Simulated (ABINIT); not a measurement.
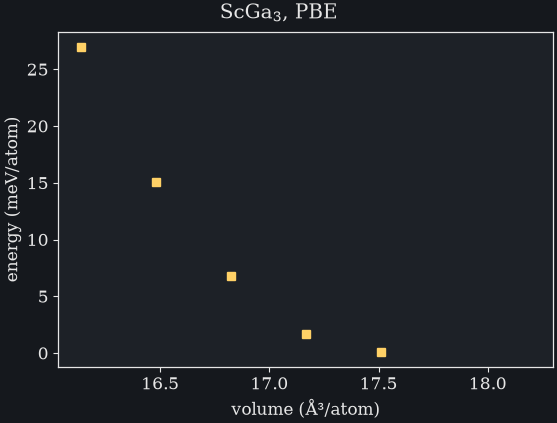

Plotted: energy against volume for ScGa₃, space group Pm-3m (No. 221).

Cell as given: a = 4.095 Å, b = 4.095 Å, c = 4.095 Å, α = 90.00°, β = 90.00°, γ = 90.00°; 4 atoms.

Calculation (ABINIT 10.8.3): plane-wave DFT, no spin polarisation; energies at scaled volumes of the given cell, shape and fractions fixed, counted from the fit's minimum, third-order Birch-Murnaghan fit. Level: PBE.

| setting | value |
| --- | --- |
| k mesh | 7×7×7 |
| occupations | Fermi–Dirac |
| smearing width | 0.05 eV |
| potentials | JTH PAW PBE v2.0 |
| wave cutoff | 326.5 eV |
| program settings | ecut fine grid 653.073 eV |

The points at volume 17.85 Å³/atom and 18.20 Å³/atom are left out of the plot. What values does the calculation give there?

```tsv
volume (Å³/atom)	energy (meV/atom)
17.85	1.00
18.20	4.40
```

Caveats: pressures at fixed basis lie under the slope of the energies; the cutoff is too low for a sound stress, which is left out.

Time and hardware: the PBE equation of state behind this (4 atoms in its input) needed 2 min of wall time on one thread of Arm Neoverse V2. Command: `abinit run.abi > log 2>&1`. The host was shared with other jobs.
